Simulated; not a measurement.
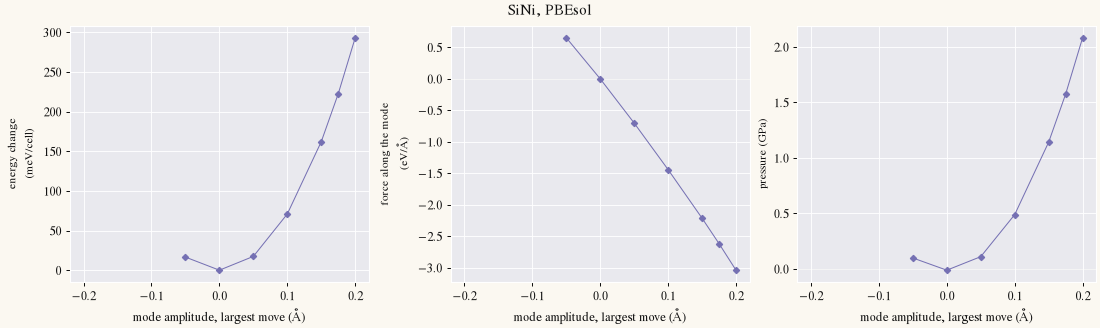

The figure shows the energy change, force along the mode and pressure against mode amplitude for SiNi, space group P2_13 (No. 198).

The given structure:
```
CELL_PARAMETERS angstrom
4.46798 0.00000 0.00000
0.00000 4.46798 0.00000
0.00000 0.00000 4.46798
ATOMIC_POSITIONS crystal
Si 0.84646 0.84646 0.84646
Si 0.65354 0.15354 0.34646
Si 0.34646 0.65354 0.15354
Si 0.15354 0.34646 0.65354
Ni 0.14899 0.14899 0.14899
Ni 0.35101 0.85101 0.64899
Ni 0.64899 0.35101 0.85101
Ni 0.85101 0.64899 0.35101
```

Displacement pattern for amplitude 1 (x, y, z for each atom, in the order of the cell):
| atom | x | y | z |
| --- | --- | --- | --- |
| Si1 | −0.15 | 0.46 | −0.31 |
| Si2 | 0.15 | −0.46 | −0.31 |
| Si3 | −0.15 | −0.46 | 0.31 |
| Si4 | 0.15 | 0.46 | 0.31 |
| Ni5 | 0.41 | −0.82 | 0.41 |
| Ni6 | −0.41 | 0.82 | 0.41 |
| Ni7 | 0.41 | 0.82 | −0.41 |
| Ni8 | −0.41 | −0.82 | −0.41 |

Calculation: a normal mode of the cell frozen into a crystal at growing amplitude, by plane-wave density functional theory with PAW datasets, free energies less that of the undisturbed cell, pressure positive in compression; scalar-relativistic. Level: PBEsol, no spin polarisation.

wave cutoff 420 eV; k mesh 10×10×10; occupations Gaussian; smearing width 0.15 eV; k shift (0, 0, 0) (mesh steps); start relaxed.

The points at mode amplitude −0.200 Å, −0.150 Å and −0.100 Å are left out of the plot. What values does the calculation give there?

```csv
"mode amplitude, largest move (Å)",energy change (meV/cell),force along the mode (eV/Å),pressure (GPa)
-0.200,240.4,2.25,1.408
-0.150,139.7,1.77,0.837
-0.100,64.2,1.24,0.396
```

Keep in mind: no spin polarisation, a magnetic state may lie lower.

Timing: 10 of the runs behind this (PBEsol single point; inputs of 8 atoms) took 14 to 56 s of wall time each (median 42 s), on 2 threads of virtual AMD Turin (Zen 5). Launch command: `dft run input.yaml --threads 2 --pin off --max-ram 5120MiB --backend cpu --events-out ev --progress --plain --runs-dir out`. The hosts were shared, so the times are rough. The program was a development build.
